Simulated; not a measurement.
System: HRu₁₂N (slab).

The calculation's input:

```
crystal:
  lattice:
    - [5.3951895541, 0.0, 0.0]
    - [-2.697594777, 4.672371212, 0.0]
    - [0.0, 0.0, 24.2658179921]
  atoms:
    - { symbol: Ru, position: [0.1666666667, 0.3333333333, 0.3502869758] }
    - { symbol: Ru, position: [0.1666666667, 0.8333333333, 0.3502869758] }
    - { symbol: Ru, position: [0.6666666667, 0.3333333333, 0.3502869758] }
    - { symbol: Ru, position: [0.6666666667, 0.8333333333, 0.3502869758] }
    - { symbol: Ru, position: [0.3333333333, 0.1666666667, 0.4356255824] }
    - { symbol: Ru, position: [0.3333333333, 0.6666666667, 0.4356255824] }
    - { symbol: Ru, position: [0.8333333333, 0.1666666667, 0.4356255824] }
    - { symbol: Ru, position: [0.8333333333, 0.6666666667, 0.4356255824] }
    - { symbol: Ru, position: [0.1666666667, 0.3333333333, 0.5209643324] }
    - { symbol: Ru, position: [0.1666666667, 0.8333333333, 0.5209643324] }
    - { symbol: Ru, position: [0.6666666667, 0.3333333333, 0.5209643324] }
    - { symbol: Ru, position: [0.6666666667, 0.8333333333, 0.5209643324] }
    - { symbol: "N", position: [0.9166666667, 0.8333333333, 0.5910217276] }
    - { symbol: H, position: [0.9478638101, 0.8235499622, 0.63223196] }
basis:
  ecutwfc: 420
kpoints:
  mp_grid: { grid: [6, 6, 1] }
hamiltonian:
  xc: pbe
  dispersion: d3bj
scf:
  occupations: { method: gaussian, width: 0.1 }
output:
  forces: true
  eigenvalues: true
  write_density: true
  write_potential: true
  elf: true
  volumetric_format: npy
relax:
  adjacent_minimum: "off"
  f_tol: 0.03
  max_steps: 70
  constraints: [{ sites: [0, 1, 2, 3] }]
efield:
  axis: 3
  dipole_correction: true
```

Launched as:

```sh
dft run input.yaml --threads 8 --pin off --max-ram 22528MiB --backend cpu --events-out ev --progress --plain --runs-dir out
```

The fields are those of the run's last geometry, not of the input's.

Relaxed with some atoms held in place (force components of up to 0.4 eV/Å remain on those); computed without spin polarisation.

These are results of DFT PBE+D3(BJ), scalar-relativistic, plane waves, PAW, not measurements.

> What will maps of the valence pseudo-density and electron localisation function show?

N–H (1.02 Å): ρ at the midpoint is about 2.9 e/Å³; the ELF climbs to about 1 towards the hydrogen, as it does in any bond to H: an ordinary covalent bond to hydrogen.
Ru–Ru (2.70 Å): ρ is about 0.39 e/Å³ halfway; the ELF is about 0.30 at the midpoint.

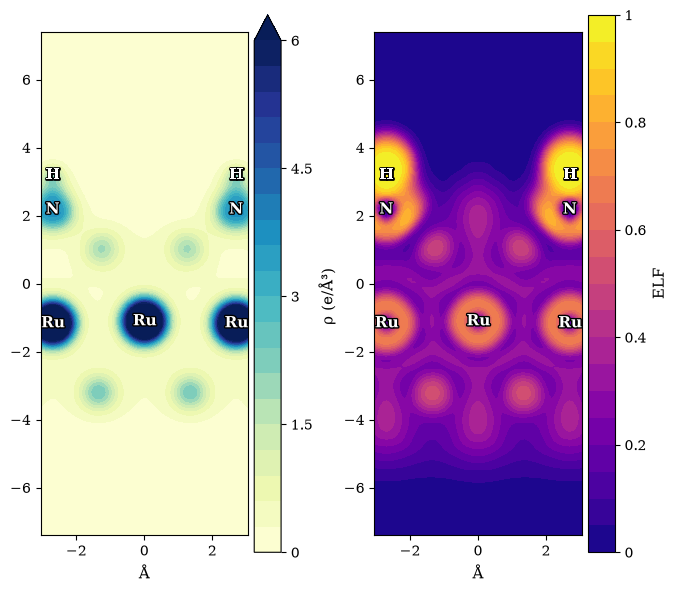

Computed valence pseudo-density and electron localisation function on the (100) plane of the calculation cell, a cut from vacuum to vacuum, in this order. Atoms just off the plane (Ru, 0.8 Å away) can leave unmarked features too.

In a PAW calculation such maps are meaningful between the atoms, not at the nuclei.

A run of the PBE+D3(BJ) relaxation behind this (14 atoms in its input) needed 8.3 min on 8 threads of Intel Xeon at 2.5 GHz (Skylake/Cascade Lake), with a peak memory of 3.3 GiB. The host was shared, and the program was a development build.
